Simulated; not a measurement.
# PtSe$_{2}$: what the fields show

Input

```
crystal:
  lattice:
    - [3.771503115, 0.0, 0.0]
    - [-1.8857515575, 3.266217508, 0.0]
    - [0.0, 0.0, 4.8219239451]
  atoms:
    - { symbol: Pt, position: [-0.0033091172, -0.0066182343, 0.0] }
    - { symbol: Se, position: [0.3236432255, 0.6472864509, 0.2655211092] }
    - { symbol: Se, position: [0.6845313679, 0.3690627358, 0.7344788908] }
basis:
  ecutwfc: 420
kpoints:
  mp_grid: { grid: [12, 12, 8] }
hamiltonian:
  xc: pbe
  pseudopotentials: { kind: paw, paw: { folder: soft_1 } }
  dispersion: d3bj
scf:
  occupations: { method: gaussian, width: 0.15 }
output:
  forces: true
  stress: true
  eigenvalues: true
  write_density: true
  write_potential: true
  elf: true
  volumetric_format: npy
```

Run with:

```sh
dft run input.yaml --threads 1 --pin off --max-ram 2048MiB --backend cpu --events-out ev --progress --plain --runs-dir out
```

Below, planes, directions and counts refer to the conventional cell (a = 6.53 Å, b = 3.77 Å, c = 4.82 Å, α = 90.00°, β = 90.00°, γ = 90.00°).

Space group Cm; not relaxed (largest force 1.2 eV/Å); PAW files of the earlier set (soft_1).

All numbers below come from DFT PBE+D3(BJ), scalar-relativistic, plane waves, PAW.

The density is the valence pseudo-density of a PAW calculation; it isn't the true density close to the nuclei.

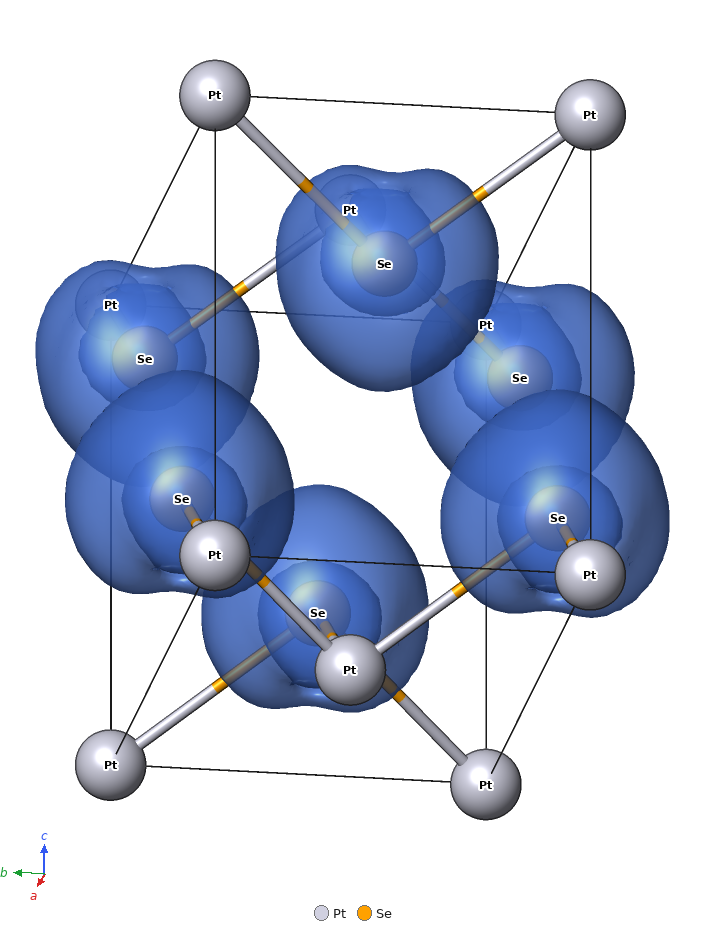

Figure 1. Isosurface of the ELF at 0.65 (blue), seen at an oblique angle. Only the valence region is drawn (cores and ρ < 0.01 e/Å³ removed). Sticks mark near contacts.

### Describe the localisation domains.

The surface consists of four regions wrapped around Se (the valence shell of each), counted in one cell of 6 atoms. Any copies at cell faces, edges or corners count once. Along the contacts the grid gives the following. Pt–Se (2.41 Å): the ELF is about 0.50 at the midpoint. Pt–Se (2.49 Å): the ELF is about 0.50 at the midpoint.

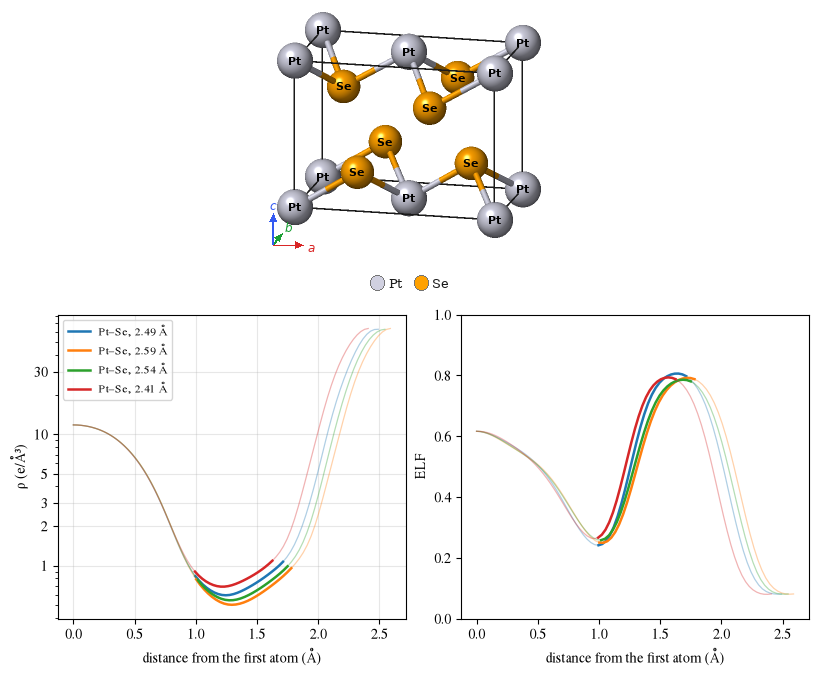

Figure 2. Valence charge density (pseudo) and electron localisation function along straight lines between neighbouring atoms. Thin, pale parts lie inside the atomic spheres. The structure is drawn too.

### Compare the contacts.

Pt–Se (2.49 Å): ρ is about 0.59 e/Å³ halfway; the ELF is about 0.50 at the midpoint.
Pt–Se (2.59 Å): ρ at the midpoint is about 0.5 e/Å³; the ELF is about 0.45 at the midpoint.
Pt–Se (2.54 Å): the density is about 0.54 e/Å³ at the midpoint; the ELF is about 0.50 at the midpoint.
Pt–Se (2.41 Å): ρ at the midpoint is about 0.69 e/Å³; the ELF is about 0.50 at the midpoint.

### Does the calculation make it a metal, or give it a gap?

It has no gap at the Fermi level in this calculation; for some compounds with open d or f shells that is a failure of the functional, or of the magnetic order tried, and not a property.

Cost: the PBE+D3(BJ) single point behind this (3 atoms in its input) needed 79 s of wall time on one thread of Arm Neoverse V1, with a peak memory of 0.63 GiB. The host was shared with other jobs. The program was a development build.
